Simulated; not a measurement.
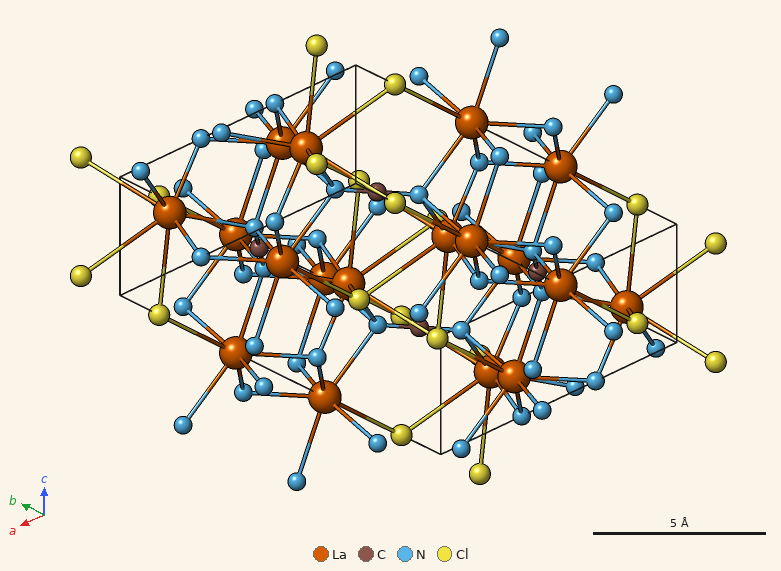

An orthographic ball-and-stick view of the structure, from a general direction. The lines enclose the conventional unit cell; boundary atoms appear with their images. Some atoms of the next cells are drawn as well.

The structure is one of La2CN3Cl. The lattice is base-centred orthorhombic and the space group Cmmm (No. 65). With Z = 4, the cell contains 8 La, 4 C, 12 N, 4 Cl. The neighbours of C are two N in a linear arrangement at about 1.2 Å. Each Cl atom is coordinated by five La at about 3.2 to 3.3 Å. La takes two kinds of site: 4i with six N and one Cl (about 2.4 to 2.6 Å to N, 3.2 Å to Cl); 4h with four N and four Cl (about 2.4 to 2.6 Å to N, 3.3 Å to Cl). N takes two kinds of site: 4g with four La in a tetrahedral arrangement at about 2.4 Å; 8q with three La and one C in a distorted tetrahedral arrangement (about 2.6 Å to La, 1.2 Å to C). The bonds build a three-dimensional framework.

Its origin is a measured structure from the Crystallography Open Database. Earlier steps of the study may have refined or changed the cell and positions. It went into a calculation with the program.

Timing: the run behind this (14 atoms in its input) took 27 s of wall time on one thread of Intel Xeon 6975P-C (Granite Rapids), with a peak memory of 0.72 GiB. The command was `dft run input.yaml --threads 1 --pin off --max-ram 3072MiB --backend cpu --events-out ev --progress --plain --runs-dir out`. The host was shared, and the program was a development build.
